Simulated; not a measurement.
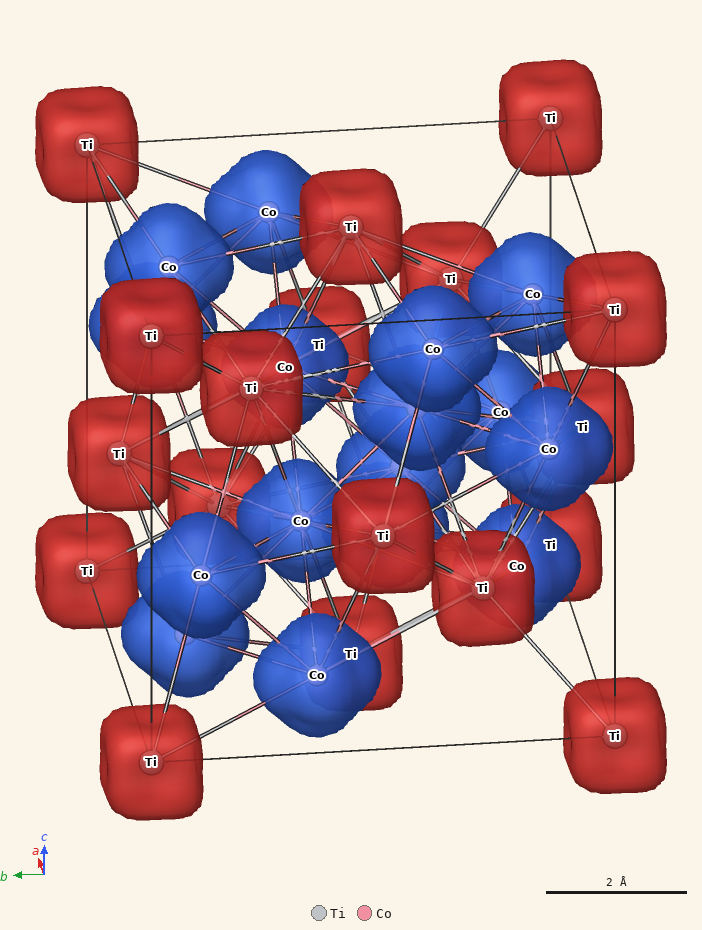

*TiCo₂. Isosurfaces of the spin density at +0.08 (blue) and −0.08 e/Å³ (red), seen at an oblique angle. Sticks mark near contacts.*

Space group Fd-3m; computed pressure about −2 GPa in this cell; spin-polarised.

All numbers below come from DFT r2SCAN, scalar-relativistic, plane waves, PAW.

Core electrons are frozen (PAW), and the valence fields are smoothed inside the atomic spheres.

Question: Which atoms carry the moments, and with what signs?

Answer: The largest spin moments sit on Ti: −0.7 μB (×8); Co: +1.6 μB (×16) in one cell of 24 atoms: ferrimagnetic (opposed moments on unlike sites) in this solution. The cell of the calculation (6 atoms) carries 4.1 μB of net spin moment.

Run time: the run behind this (6 atoms in its input) needed 5.7 min of wall time on one thread of virtual AMD Turin (Zen 5), with a peak memory of 0.93 GiB. The host was shared with other jobs. The program was a development build.
